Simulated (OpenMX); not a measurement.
# MoSi₂: 7 runs along one coordinate

System: MoSi₂ (I4/mmm, 3 atoms in the cell).
Method: Kohn-Sham DFT of a periodic cell, PBE, OpenMX 2013 PBE set, no spin polarisation (OpenMX 3.8.5).

The 7 runs differ only in the geometry, by an even scaling of the cell at fixed fractional positions. The structure derives from an entry of the Crystallography Open Database.

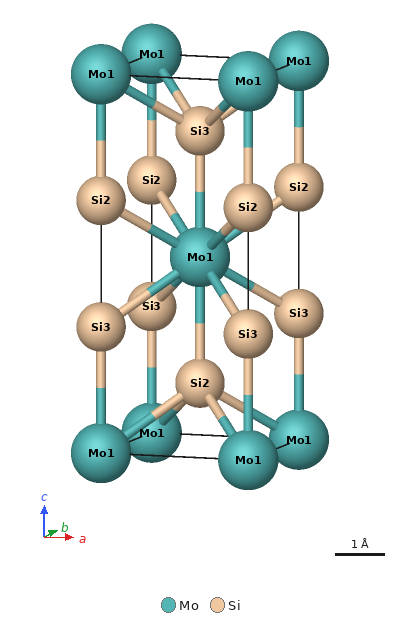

Figure 1. The structure of run 4 (ball-and-stick view of the cell 2 times as large as that of the calculation, set on its symmetry axes, seen slightly off an axis; atoms are numbered from 1 in the order of the input). An atom can appear more than once, as a periodic image.

## Input of run 4
```
System.CurrrentDirectory             ./
System.Name                          Si2Mo
DATA.PATH                            ./DFT_DATA13
level.of.stdout                      1
level.of.fileout                     0
Species.Number                       2
<Definition.of.Atomic.Species
  Mo  Mo7.0-s3p2d1           Mo_PBE13
  Si  Si7.0-s2p1d1           Si_PBE13
Definition.of.Atomic.Species>

Atoms.Number                         3
Atoms.SpeciesAndCoordinates.Unit     FRAC
<Atoms.SpeciesAndCoordinates
    1  Mo    0.0000000000    0.0000000000    0.0000000000   7.000  7.000
    2  Si    0.6670000000    0.6670000000    0.0000000000   2.000  2.000
    3  Si    0.3330000000    0.3330000000    0.0000000000   2.000  2.000
Atoms.SpeciesAndCoordinates>

Atoms.UnitVectors.Unit               Ang
<Atoms.UnitVectors
    -1.6000000000    1.6000000000    3.9305000000
     1.6000000000   -1.6000000000    3.9305000000
     1.6000000000    1.6000000000   -3.9305000000
Atoms.UnitVectors>

scf.XcType                           GGA-PBE
scf.SpinPolarization                 off
scf.ElectronicTemperature            580.226
scf.energycutoff                     400.0
scf.maxIter                          100
scf.EigenvalueSolver                 band
scf.Kgrid                            13 13 13
scf.Mixing.Type                      rmm-diisk
scf.Init.Mixing.Weight               0.05
scf.Min.Mixing.Weight                0.001
scf.Max.Mixing.Weight                0.3
scf.Mixing.History                   25
scf.Mixing.StartPulay                8
scf.criterion                        1.0e-8
scf.stress.tensor                    on
MD.Type                              nomd
Band.dispersion                      on
Band.Nkpath                          11
<Band.kpath
   10   0.000000  0.000000  0.000000   -0.500000  0.500000  0.000000  G X
    4  -0.500000  0.500000  0.000000   -0.500000  0.500000 -0.082854  X Y
    6  -0.500000  0.500000 -0.082854   -0.291427  0.291427 -0.291427  Y S
    8  -0.291427  0.291427 -0.291427    0.000000  0.000000  0.000000  S G
    6   0.000000  0.000000  0.000000    0.500000  0.500000 -0.500000  G Z
    6   0.500000  0.500000 -0.500000    0.291427  0.708573 -0.708573  Z S1
    4   0.291427  0.708573 -0.708573    0.000000  0.500000 -0.500000  S1 N
    7   0.000000  0.500000 -0.500000   -0.250000  0.750000 -0.250000  N P
    4  -0.250000  0.750000 -0.250000    0.082854  0.917146 -0.500000  P Y1
    8   0.082854  0.917146 -0.500000    0.500000  0.500000 -0.500000  Y1 Z
    4  -0.500000  0.500000  0.000000   -0.250000  0.750000 -0.250000  X P
Band.kpath>
```

Command:
```bash
openmx Si2Mo.dat -nt 1 > Si2Mo.std
```

Run 2 has the same physical settings and fractional positions; its lattice vectors (Å) are:
```
  -1.578376    1.578376    3.877379
   1.578376   -1.578376    3.877379
   1.578376    1.578376   -3.877379
```

## Results, with one run withheld

| run | volume per atom (Å³) | free energy per atom, from the lowest run given (meV) |
| --- | --- | --- |
| 1 | 12.611 | 74.44 |
| 2 | 12.879 | ? |
| 3 | 13.148 | 20.11 |
| 4 | 13.416 | 6.18 |
| 5 | 13.684 | 0.00 |
| 6 | 13.953 | 0.72 |
| 7 | 14.221 | 7.58 |

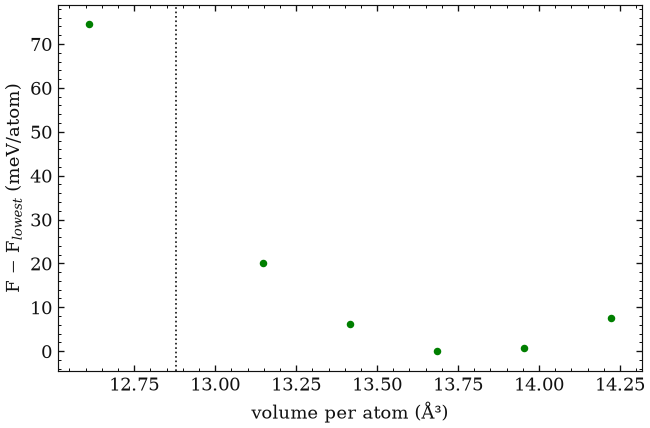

Figure 2. Free energy per atom of the runs given; the dotted line marks run 2.

What should run 2 give?

A cubic polynomial in V^(−2/3) (the Birch–Murnaghan form), fitted to the 6 runs given, misses them by at most 0.04 meV per atom. With x = V^(−2/3) − 0.17648 Å⁻², it reads F = 3.8199 + 3367.5 x + 6.5616e+05 x² + 7.5695e+05 x³ (meV per atom). At run 2 it gives 42.56 meV per atom, and the run itself gives 42.51. The fit has its minimum at 13.789 Å³ per atom, where V d²F/dV² gives 203 GPa. Cell shape and fractional positions are held, so this is the stiffness under even scaling; the relaxed bulk modulus wasn't computed.

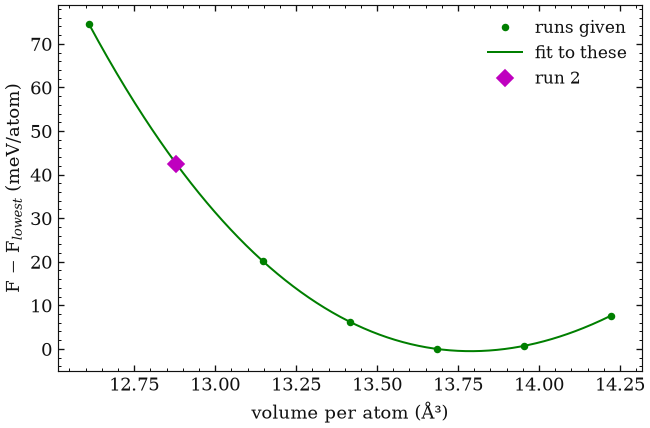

Figure 3. The fit and the withheld run.

## Some lines of the output (run 2)
```
[...]
  Cell_Volume =    260.744704854129 (Bohr^3)
        Total energy (Hartree) at MD = 1
   kloop=0
   kloop=1
   kloop=1098
```

Notes: With a small basis of atomic orbitals these values can differ much from converged plane-wave results.

Wall times with 3 atoms in the input: PBE single point (6 runs), 1.7 to 1.8 min each; PBE band structure, 1.9 min. They ran on one thread of Arm Neoverse V2. Each time covers all that its run computed. The hosts were shared, so the times are rough.
